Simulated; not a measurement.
**Run report: C12N, single-point calculation (part 1 of 2)**

The run: single-point calculation of C12N (slab, 26 atoms in the cell). Method and program: DFT PBE+D3(BJ), scalar-relativistic, plane waves, PAW, PAW set soft_1, no spin polarisation.

The structure derives from an entry of the Crystallography Open Database. Figures and captions count atoms from 1; the log counts them from 0 in places.

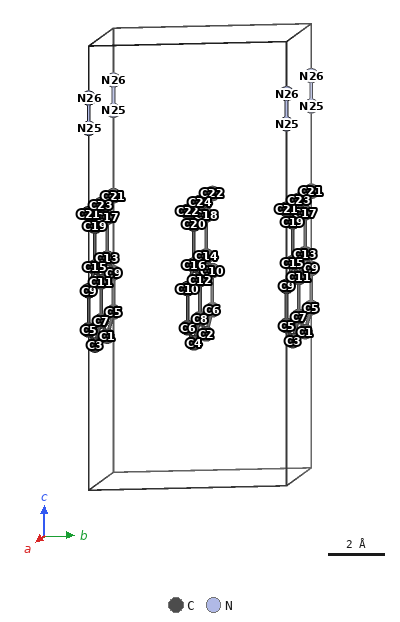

The input geometry (ball-and-stick view of the cell of the calculation, with the vacuum cut short, seen slightly off an axis; atoms are numbered from 1 in the order of the input). An atom can appear more than once, as a periodic image. Near neighbours in the periodic cell (some may lie outside the picture): C has 2 C at 1.38 to 1.42 Å; C has 3 C at 1.38 to 1.49 Å; N has 1 N at 1.10 Å.

Results in brief:

- outcome: converged
- electrons treated: 106
- free energy: −6767.4361 eV
- work function, top face: 6.26 eV
- work function, bottom face: 6.94 eV
- Fermi energy: −2.762 eV
- gap on the k-point mesh: none (metallic)
- work function (upper face): 6.26 eV
- largest force (length of the vector): 3.451 eV/Å
- hardware: 2 threads of Arm Neoverse V1, 24 GiB of memory available, shared host
- wall time: 88 s (CPU time 2.9 min)
- peak memory: 1.4 GiB

The program warns: the k-point mesh lowers the symmetry that the run can use; the exchange-correlation potential is rough where the density is thin.

Input file:
```yaml
crystal:
  lattice:
    - [4.9311586502, 0.0, 0.0]
    - [-2.4655793251, 6.7895556517, 0.0]
    - [0.0, 0.0, 23.7359273492]
  atoms:
    - { symbol: C, position: [0.25, 0.0, 0.1685209068] }
    - { symbol: C, position: [0.25, 0.5, 0.1685209068] }
    - { symbol: C, position: [0.75, 0.0, 0.1685209068] }
    - { symbol: C, position: [0.75, 0.5, 0.1685209068] }
    - { symbol: C, position: [0.0, 0.0, 0.1984798698] }
    - { symbol: C, position: [0.0, 0.5, 0.1984798698] }
    - { symbol: C, position: [0.5, 0.0, 0.1984798698] }
    - { symbol: C, position: [0.5, 0.5, 0.1984798698] }
    - { symbol: C, position: [0.0, 0.0, 0.2584325666] }
    - { symbol: C, position: [0.0, 0.5, 0.2584325666] }
    - { symbol: C, position: [0.5, 0.0, 0.2584325666] }
    - { symbol: C, position: [0.5, 0.5, 0.2584325666] }
    - { symbol: C, position: [0.25, 0.0, 0.2876706604] }
    - { symbol: C, position: [0.25, 0.5, 0.2876706604] }
    - { symbol: C, position: [0.75, 0.0, 0.2876706604] }
    - { symbol: C, position: [0.75, 0.5, 0.2876706604] }
    - { symbol: C, position: [0.25, 0.0, 0.3504208151] }
    - { symbol: C, position: [0.25, 0.5, 0.3504208151] }
    - { symbol: C, position: [0.75, 0.0, 0.3504208151] }
    - { symbol: C, position: [0.75, 0.5, 0.3504208151] }
    - { symbol: C, position: [0.0, 0.0, 0.3764726449] }
    - { symbol: C, position: [0.0, 0.5, 0.3764726449] }
    - { symbol: C, position: [0.5, 0.0, 0.3764726449] }
    - { symbol: C, position: [0.5, 0.5, 0.3764726449] }
    - { symbol: "N", position: [0.0, 0.0, 0.5070763477] }
    - { symbol: "N", position: [0.0, 0.0, 0.553419597] }
basis:
  ecutwfc: 420
kpoints:
  mp_grid: { grid: [6, 4, 1] }
hamiltonian:
  xc: pbe
  pseudopotentials: { kind: paw, paw: { folder: soft_1 } }
  dispersion: d3bj
scf:
  occupations: { method: gaussian, width: 0.05 }
output:
  forces: true
  eigenvalues: true
  write_density: true
  write_potential: true
  elf: true
  volumetric_format: npy
efield:
  axis: 3
  dipole_correction: true
  ramp_width: 0.04
```

Command:
```bash
dft run input.yaml --threads 2 --pin off --max-ram 6144MiB --backend cpu --events-out ev --progress --plain --runs-dir out
```

What the program printed:
```
Warning: crystal.symmetry: narrowed to the stabiliser of the k-point mesh — unitary ops 4 → 2; excluded 2 operations that carry a point of the 6×4×1 mesh (shift [0, 0, 0]) off the mesh (the run samples exactly the mesh kpoints.mp_grid names, as under crystal.symmetry.detect: false, and its converged state has the mesh's symmetry, not the crystal's; ε∞, the Born charges and the force constants of a linear response (`dielectric:` by the response, `phonons.method: dfpt`) are averaged over those of the crystal's operations that the state keeps within a tolerance, where `mesh_tensors`, `unaveraged_element` or `gamma_mean_max_change_ev_ang2` stands beside them; a row that `dielectric.field_direction` solves alone is averaged likewise, with nothing beside; a Γ-centred mesh of equal divisions is mapped onto itself by every operation and keeps the whole group, as does a half-shifted one under kpoints.further_shifts: images)
Engine: dft, aarch64-unknown-linux-gnu
Pseudopotentials: kind: paw
Pseudopotential: C, paw, valence charge 4, recommended cutoff 420 eV (normal), [file]
Pseudopotential: N, paw, valence charge 5, recommended cutoff 420 eV (normal), [file]
Functional definition: PBE
  parameter kappa = 0.804
  parameter beta = 0.06672455060314922
  exchange = pbe_x(kappa = kappa, mu = beta*pi^2/3)
  correlation = pbe_c(beta = beta)
Crystal: 26 atoms, lattice volume = 794.688 Å³
Basis set: ecut = 420 eV, 15529 PW (Γ), exchange–correlation on 72×100×320 points (8 copies of the dense FFT grid, shifted against one another)
Bands: 79, of which v1, the nominal top of the filled ones, is band 53 counted from 1 (52 counted from 0)
Symmetry: 2 space group operations
k-points: 14 of 24
Non-local potential: C, projectors of the file, l = 0: 2, l = 1: 2, l = 2: 1
Non-local potential: N, projectors of the file, l = 0: 2, l = 1: 2, l = 2: 1
PAW form: soft (Blöchl's): semilocal exchange-correlation on the pseudo side does not see the compensation charge
PAW one-centre angular grid: C, 110 points (default); XC on 64 Gauss nodes
PAW one-centre angular grid: N, 110 points (default); XC on 64 Gauss nodes
Initial wavefunctions: pseudopotential atomic-orbital guess
Functional: x = pbe(κ = 0.804, μ = 0.2195149727645171), c = pbe(β = 0.06672455060314922)
SCF iter   1: F=—  HF=-6779.840197 eV  |F-HF|=—  |Δ(HF+E_count)|=         —  Δρ=6.78e-2  dr2=3.72e1  ethr=3.10e-3  p=-0.000 e·Å  D=-1.24e-7 V/Å  ΔV_dip=0.00 eV  dr2_dipole=2.47e0  V_vac-E_F(+/−)=8.67/8.67 eV  ⟨swp⟩=6.0  Hψ=4838  notcnv=0  defer=133
efield: sawtooth ramp at fractional position 0.8410 (placed from the atoms, in the widest stretch of the axis that holds none; the zero of the levels goes with the place), width 0.0400; the density the first Hamiltonian is built on has a dipole p = -0.000 e·Å; the dipole correction subtracts the counter field D = -1.24e-7 V/Å, which shifts the + side's vacuum level by +0.00 eV against the − side's; the planar-averaged density in the ramp window peaks in size at 2.5e-7 e/Å³
preconditioner: auto → LDOS  [metal: Δε(μ)=0.015 eV  Ē_g=13.788 eV  σ=0.050 eV  W_gap=0.17  n_scr=106 (ndim 8)  ℏωp=13.4 eV  f_vac=0.598  D(μ)=22.95/eV (n_scr^D=156)  β→1.0]
SCF iter   2: F=—  HF=-6767.659555 eV  |F-HF|=—  |Δ(HF+E_count)|=    1.22e1  Δρ=1.83e-2  dr2=3.67e0  ethr=3.10e-3  p=0.227 e·Å  D=5.16e-2 V/Å  ΔV_dip=-1.23 eV  dr2_dipole=3.58e-3  V_vac-E_F(+/−)=6.81/8.04 eV  ⟨swp⟩=3.0  Hψ=2450  notcnv=0  defer=262
SCF iter   3: F=—  HF=-6767.637094 eV  |F-HF|=—  |Δ(HF+E_count)|=   2.25e-2  Δρ=6.93e-3  dr2=9.63e-1  ethr=3.10e-3  p=0.048 e·Å  D=1.09e-2 V/Å  ΔV_dip=-0.26 eV  dr2_dipole=8.65e-3  V_vac-E_F(+/−)=7.47/7.73 eV  ⟨swp⟩=2.0  Hψ=2114  notcnv=0  defer=266
SCF iter   4: F=—  HF=-6767.631365 eV  |F-HF|=—  |Δ(HF+E_count)|=   5.73e-3  Δρ=9.24e-3  dr2=1.03e0  ethr=9.08e-4  p=0.069 e·Å  D=1.57e-2 V/Å  ΔV_dip=-0.37 eV  dr2_dipole=4.67e-4  V_vac-E_F(+/−)=7.01/7.38 eV  ⟨swp⟩=2.1  Hψ=2084  notcnv=0  defer=266
SCF iter   5: F=—  HF=-6767.500740 eV  |F-HF|=—  |Δ(HF+E_count)|=   1.31e-1  Δρ=5.15e-3  dr2=3.79e-1  ethr=9.08e-4  p=0.142 e·Å  D=3.24e-2 V/Å  ΔV_dip=-0.77 eV  dr2_dipole=1.62e-2  V_vac-E_F(+/−)=6.48/7.25 eV  ⟨swp⟩=2.9  Hψ=1481  notcnv=0  defer=266
SCF iter   6: F=—  HF=-6767.444924 eV  |F-HF|=—  |Δ(HF+E_count)|=   5.58e-2  Δρ=1.75e-3  dr2=8.16e-2  ethr=3.58e-4  p=0.107 e·Å  D=2.44e-2 V/Å  ΔV_dip=-0.58 eV  dr2_dipole=1.79e-3  V_vac-E_F(+/−)=6.51/7.10 eV  ⟨swp⟩=2.3  Hψ=1969  notcnv=0  defer=262
SCF iter   7: F=—  HF=-6767.435701 eV  |F-HF|=—  |Δ(HF+E_count)|=   9.22e-3  Δρ=6.86e-4  dr2=9.33e-3  ethr=7.70e-5  p=0.119 e·Å  D=2.71e-2 V/Å  ΔV_dip=-0.64 eV  dr2_dipole=1.38e-3  V_vac-E_F(+/−)=6.30/6.95 eV  ⟨swp⟩=2.0  Hψ=989  notcnv=0  defer=262
SCF iter   8: F=—  HF=-6767.435730 eV  |F-HF|=—  |Δ(HF+E_count)|=   2.93e-5  Δρ=3.27e-4  dr2=2.39e-3  ethr=8.80e-6  p=0.126 e·Å  D=2.86e-2 V/Å  ΔV_dip=-0.68 eV  dr2_dipole=5.14e-4  V_vac-E_F(+/−)=6.25/6.93 eV  ⟨swp⟩=1.7  Hψ=1294  notcnv=0  defer=256
SCF iter   9: F=—  HF=-6767.435698 eV  |F-HF|=—  |Δ(HF+E_count)|=   3.25e-5  Δρ=1.32e-4  dr2=3.58e-4  ethr=2.25e-6  p=0.126 e·Å  D=2.87e-2 V/Å  ΔV_dip=-0.68 eV  dr2_dipole=7.13e-5  V_vac-E_F(+/−)=6.25/6.93 eV  ⟨swp⟩=1.3  Hψ=856  notcnv=0  defer=256
SCF iter  10: F=—  HF=-6767.435712 eV  |F-HF|=—  |Δ(HF+E_count)|=   1.46e-5  Δρ=4.75e-5  dr2=3.32e-5  ethr=3.38e-7  p=0.126 e·Å  D=2.87e-2 V/Å  ΔV_dip=-0.68 eV  dr2_dipole=4.73e-6  V_vac-E_F(+/−)=6.26/6.94 eV  ⟨swp⟩=2.6  Hψ=1431  notcnv=0  defer=256
SCF iter  11: F=—  HF=-6767.436069 eV  |F-HF|=—  |Δ(HF+E_count)|=   3.57e-4  Δρ=2.22e-5  dr2=1.03e-5  ethr=3.13e-8  p=0.126 e·Å  D=2.87e-2 V/Å  ΔV_dip=-0.68 eV  dr2_dipole=1.08e-6  V_vac-E_F(+/−)=6.26/6.94 eV  ⟨swp⟩=2.4  Hψ=1573  notcnv=0  defer=256
SCF iter  12: F=—  HF=-6767.436071 eV  |F-HF|=—  |Δ(HF+E_count)|=   1.39e-6  Δρ=1.08e-5  dr2=1.62e-6  ethr=9.68e-9  p=0.126 e·Å  D=2.87e-2 V/Å  ΔV_dip=-0.68 eV  dr2_dipole=1.81e-8  V_vac-E_F(+/−)=6.26/6.94 eV  ⟨swp⟩=1.0  Hψ=850  notcnv=0  defer=256
SCF iter  13: F=—  HF=-6767.436072 eV  |F-HF|=—  |Δ(HF+E_count)|=   9.76e-7  Δρ=6.60e-6  dr2=4.74e-7  ethr=1.53e-9  p=0.126 e·Å  D=2.87e-2 V/Å  ΔV_dip=-0.68 eV  dr2_dipole=1.19e-8  V_vac-E_F(+/−)=6.26/6.94 eV  ⟨swp⟩=2.0  Hψ=1255  notcnv=0  defer=256
SCF iter  14: F=—  HF=-6767.436072 eV  |F-HF|=—  |Δ(HF+E_count)|=   1.22e-7  Δρ=7.01e-6  dr2=4.89e-7  ethr=4.47e-10  p=0.126 e·Å  D=2.87e-2 V/Å  ΔV_dip=-0.68 eV  dr2_dipole=6.13e-9  V_vac-E_F(+/−)=6.26/6.94 eV  ⟨swp⟩=2.4  Hψ=1424  notcnv=0  defer=256
SCF iter  15: F=-6767.436072 eV  HF=-6767.436072 eV  |F-HF|=4.10e-8  |Δ(HF+E_count)|=   2.02e-8  Δρ=2.13e-6  dr2=6.43e-8  ethr=9.43e-11  p=0.126 e·Å  D=2.87e-2 V/Å  ΔV_dip=-0.68 eV  dr2_dipole=9.36e-10  V_vac-E_F(+/−)=6.26/6.94 eV  ⟨swp⟩=35.2  Hψ=13140  notcnv=0
SCF 1 converged in 15 iterations: F = -6767.436072 eV  dr2 = 6.43e-8
  greatest PAW one-centre occupation: 0.859 electrons in one spin orbital (limit 2), on the N atom at site 25 (counted from 0), in its partial waves of l = 0
```

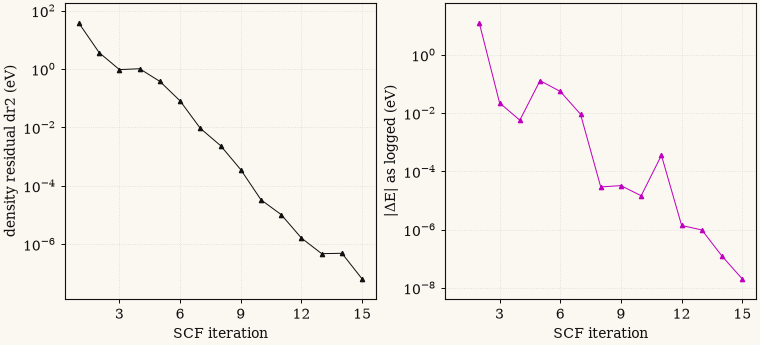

Convergence of the self-consistent field: density residual dr2 and size of the energy change against the SCF iteration. The residual falls almost steadily, with no more than small rises.

```
WARN: The output density's exchange-correlation potential varies sharply where the density is thin. Do not read a vacuum level from v_tot or v_xc, or from such a field of the output density. On a cell that repeats whose density bears no net charge and no dipole along the vacuum's axis use v_es (v_loc + v_h of the components); under efield.dipole_correction with no amplitude use v_es + v_field, which holds any external_charges[].barrier, or the levels of the report's work_function block, which leave it out; under a non-zero efield.amplitude the vacuum is tilted and has no level; on a cell that repeats and bears such a dipole with no correction it is tilted too, and efield.dipole_correction with no amplitude gives each side of its ramp a level where efield: is served; in a cell that repeats whose density bears a net charge (total_charge, or a fill off its count) it is curved and has none; of a slab under crystal.periodic whose density bears no net charge use v_es, which has a level on each side, short of where the two are joined; of another it falls or rises all the way out and has none; of a slab beside external_charges read slab_vacuum_level instead, which it has where they leave it neutral. The grid or the basis barely resolves most such structure, and the values can differ between equally converged runs; as a rule a tighter scf.convergence.dr2_threshold does not remove it. Where the density itself ripples (under the LDA too) a higher basis.ecutwfc lessens it. The files hold the spikes' plane waves up to the density's cutoff. Files: v_tot_of_output_density and the like, and their columns of v_z.tsv (output.write_potential); v_xc_of_output_density and the like, and their columns of v_comp_z.tsv (output.write_potential_components). Measured: with its Gaussian average of σ = 0.25 Å subtracted twice, the exchange-correlation potential is over 0.1 eV at 1823 of the grid points where the equally averaged density (valence and model cores) is under 1e-3 e/Å³, and 1.09 eV at the most among them, at an averaged density of 9.1e-4 e/Å³. The input density's (outcome.potential() and, of a run that writes arrays, v_tot and v_xc) is over 0.1 eV, so measured, at 1827 points of its own thin density, 1.09 eV at the most. See output.write_potential in the manual, Limitations
SCF converged after 15 iterations
Free energy (F): -6767.436072 eV
Harris-Foulkes:  -6767.436072 eV  (|F-HF|=4.10e-8)
Internal energy: -6767.407500 eV  (E = F + TS)
```
